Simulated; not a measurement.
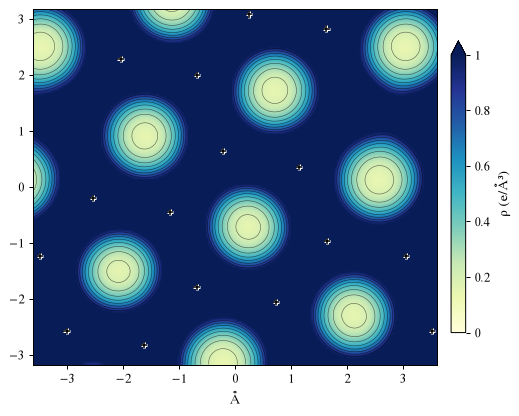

The valence pseudo-density on a plane through atoms (crosses mark nuclei in the plane).

Level of theory: DFT PBE, scalar-relativistic, plane waves, PAW.

Candidates:
A. AlAs, a = 4.04 Å, b = 4.04 Å, c = 6.64 Å, α = 90.00°, β = 90.00°, γ = 120.00°. Space group P6₃mc; a structure from a database of computed crystals, not necessarily the ambient phase.
B. C28O (cell with a defect), a = 6.53 Å, b = 6.53 Å, c = 8.47 Å, α = 90.00°, β = 90.00°, γ = 120.00°. 

Which candidate gave the map?

Candidate B: C28O on the (001) plane of the calculation cell, which holds C. C–C (1.39 Å): the density is about 2.1 e/Å³ at the midpoint. C–C (1.44 Å): the density is about 2 e/Å³ at the midpoint.

Of two timed runs behind this, the shorter took 24 s of wall time and the longer 4.2 min, on 1 to 4 threads of Arm Neoverse V2 or Intel Xeon Platinum 8488C (Sapphire Rapids). Shared hosts; development build.
